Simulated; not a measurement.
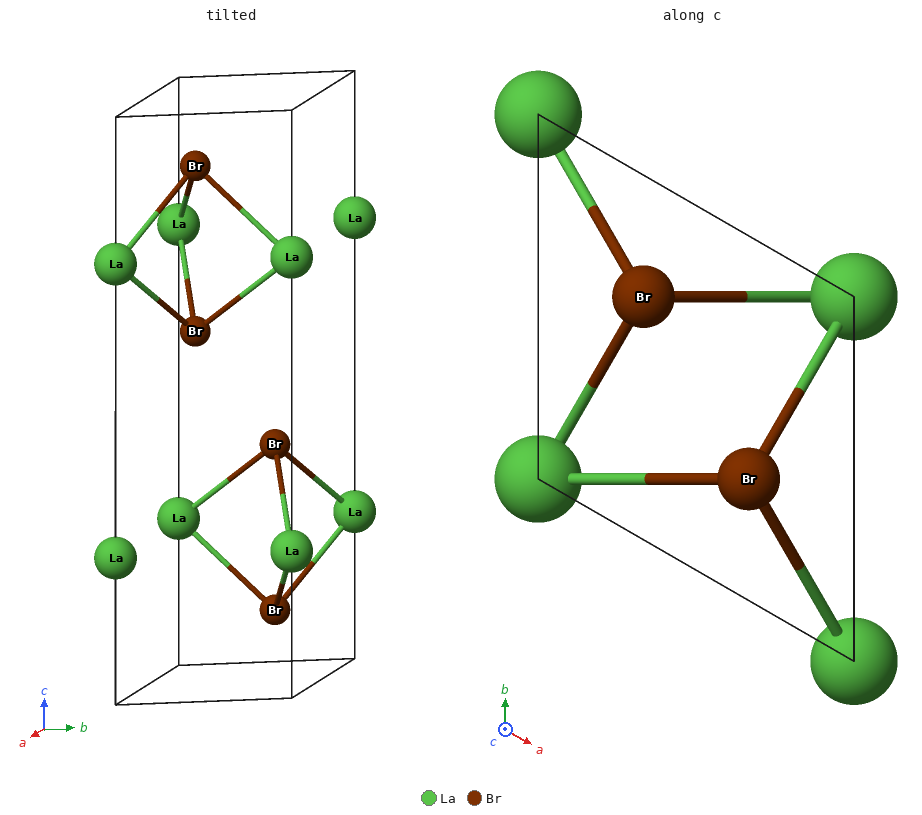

Crystal structure, ball-and-stick style, seen slightly off an axis and along the c axis. Lines trace the edges of the conventional unit cell.

Pairs joined by sticks: Br–La up to 3.87 Å (cut-off distances).

Question: Work out the formula from the picture.

Answer: LaBr₂. The cell holds 2 La, 4 Br, counting shared atoms by their share.

Question: Identify the Bravais lattice.

Answer: Primitive hexagonal.

Question: What is the name of this structure type?

Answer: 2H-NbSe₂ type.

Question: How many neighbours does Br have, and of what kind?

Answer: Three La in a trigonal pyramidal arrangement.

Question: Is the bonded network molecular, chain-like, layered or three-dimensional?

Answer: The contacts within bonding distance build LaBr2 layers parallel to (001).

The cell started as a structure as deposited in the Crystallography Open Database. Earlier steps of the study may have refined or changed the cell and positions. It was run through an electronic-structure code as a DFT input.

Run time: the run behind this (6 atoms in its input) took 18 s of wall time on 2 threads (processor not recorded). The program was a development build.
